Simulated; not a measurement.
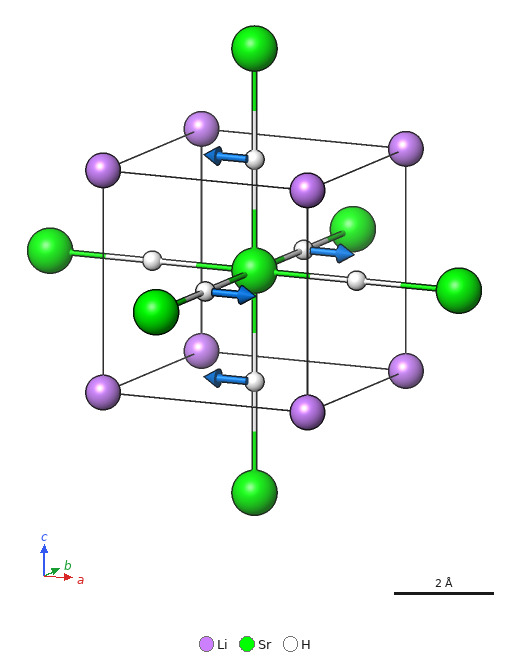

Normal modes of crystalline SrLiH3, space group Pm-3m (No. 221), at the zone centre. The optical levels lie at 421i (×3), 419i (×3), 241 (×3), 1287 (×3) cm⁻¹. One mode is drawn. Displacements are drawn as blue arrows; their common scale and sign are arbitrary. The picture is a ball-and-stick view of the cell of the calculation, seen from a free direction.

Level of theory: DFT PBEsol, scalar-relativistic, plane waves, PAW. (plane-wave cutoff 420 eV; k-point mesh 6 × 6 × 6; occupations gaussian; smearing width 0.05 eV; no spin polarisation)

Frequencies are those without the non-analytic (LO–TO) term.

Question: To which level does it belong?

Answer: The level at 421i cm⁻¹. This is the T₂u mode (triply degenerate; one member of the set is drawn), the lowest optical level, silent by symmetry (neither infrared- nor Raman-active). The Li and Sr atoms stay at rest; atoms of one kind move against one another, with no net shift of their sublattice; the H–Sr bond lengths don't change to first order, so for these it is a bending, tilting or sliding motion. The frequency is imaginary, so the structure is unstable against this distortion. Freezing in the drawn pattern lowers the space group from Pm-3m to P-4m2 (No. 115).

The PBEsol phonon run behind this took 5.8 s on 2 threads of Intel Xeon 6975P-C (Granite Rapids), with a peak memory of 0.56 GiB. Launch command: `dft run input.yaml --threads 2 --pin off --max-ram 5120MiB --backend cpu --events-out ev --progress --plain --runs-dir out`. The host was shared, so the time is rough. The program was a development build.
